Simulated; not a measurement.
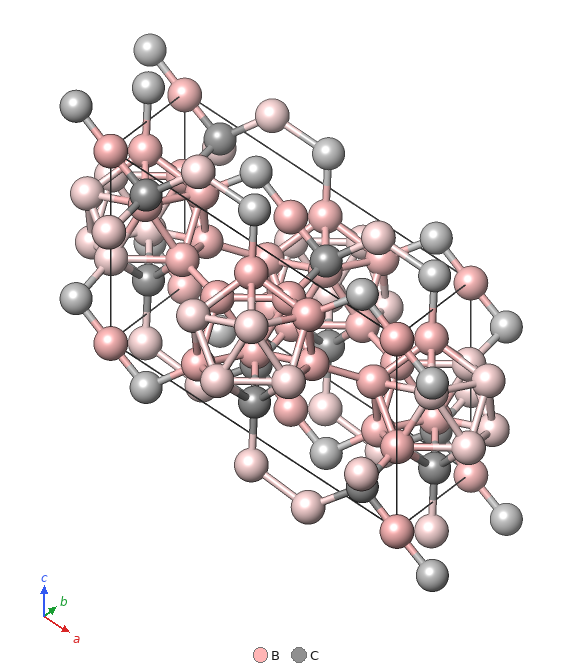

The image is a ball-and-stick drawing of a crystal, viewed slightly off an axis. The edges of the conventional unit cell are marked. Every bond is drawn to its end, so some atoms lie outside the box, in fainter colours.

B4C, space group Cm (No. 8), a = 8.753 Å, b = 5.594 Å, c = 5.045 Å, α = 90.00°, β = 118.80°, γ = 90.00°. The initial geometry was a structure listed in the Materials Project. Earlier steps of the study may have refined or changed the cell and positions. It was run through an electronic-structure code as a DFT input.

This one geometry was computed with an electronic-structure code (DFT, plane waves, PAW) at four levels of theory: PBE, HSE06, PBE0 and r2SCAN. It was relaxed beforehand with r2SCAN.

Which level gives the highest pressure at this volume, and what does that say about its equilibrium volume?

Highest: PBE (1.8 GPa), which points to the largest equilibrium volume. Lowest, with the smallest volume: HSE06 (-2.0 GPa) and PBE0 (-2.1 GPa). Levels within 0.5 GPa of each other can't be told apart.

How does the band gap change with the level of theory?

PBE: a gap of 2.92 eV, indirect; r2SCAN: a gap of 3.22 eV, indirect; HSE06: a gap of 3.80 eV, indirect; PBE0: a gap of 4.52 eV, indirect.

Collect the results in a table.

| level | cutoff (eV) | k-mesh of the run's cell | gap (eV) | pressure (GPa) |
| --- | --- | --- | --- | --- |
| PBE | 420 | 6×6×6 | 2.92 | 1.8 |
| HSE06 | 420 | 4×4×4 | 3.80 | -2.0 |
| PBE0 | 420 | 4×4×4 | 4.52 | -2.1 |
| r2SCAN | 500 | 6×6×6 | 3.22 | 0.0 |

Gaps are taken on the k-mesh, the band path or extra points of each run.

Wall-clock times with 15 atoms in the input: PBE band structure, 15 s; r2SCAN single point, 23 s; HSE06 single point, 83 s; PBE0 single point, 2.8 min. They ran on one NVIDIA H100 GPU, with 2 threads of AMD EPYC 7R13 (Zen 3). Each time covers all that its run computed. The hosts were shared, and the program was a development build.
